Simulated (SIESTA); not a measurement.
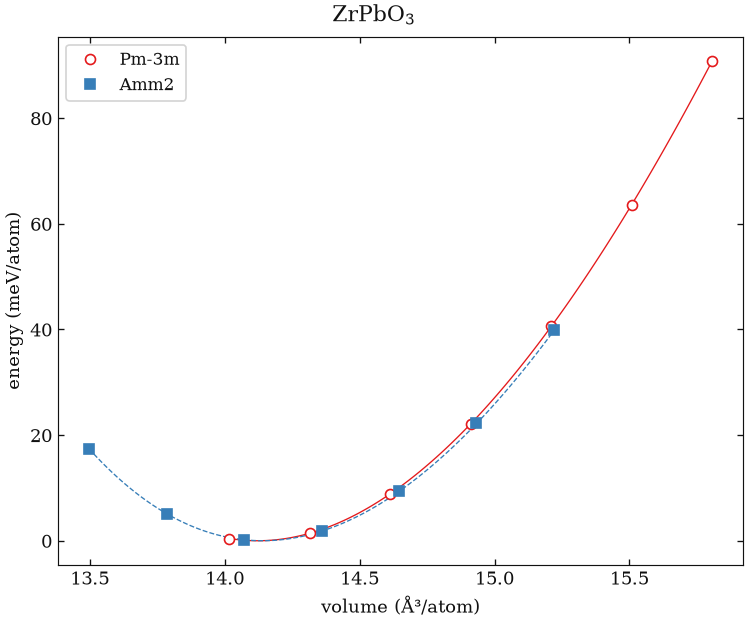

The picture above shows the energy against volume, with one curve for each structure, for ZrPbO₃. Each energy curve has its own zero, so the curves don't rank the structures.

How it was computed, with SIESTA 5.4.2: DFT in numerical atomic orbitals with pseudopotentials, no spin polarisation; energies at scaled volumes of the given cell, shape and fractions fixed, counted from the fit's minimum, third-order Birch-Murnaghan fit. Level: LDA.

occupations Fermi–Dirac; smearing width 0.05 eV; potentials PseudoDojo 0.4 standard, converted to PSML, two zetas on semicore shells.

Settings that differ: Pm-3m: k mesh 4×4×4; Amm2: k mesh 5×5×5.

Note: mulliken charges of long orbitals; spin-orbit coupling left out, heavy elements.

Timing: of two timed runs behind this (LDA equation of state; inputs of 5 atoms), the shorter took 12 min of wall time and the longer 13 min, on one thread of Arm Neoverse V2 or Intel Xeon Platinum 8488C (Sapphire Rapids). The hosts were shared with other jobs.
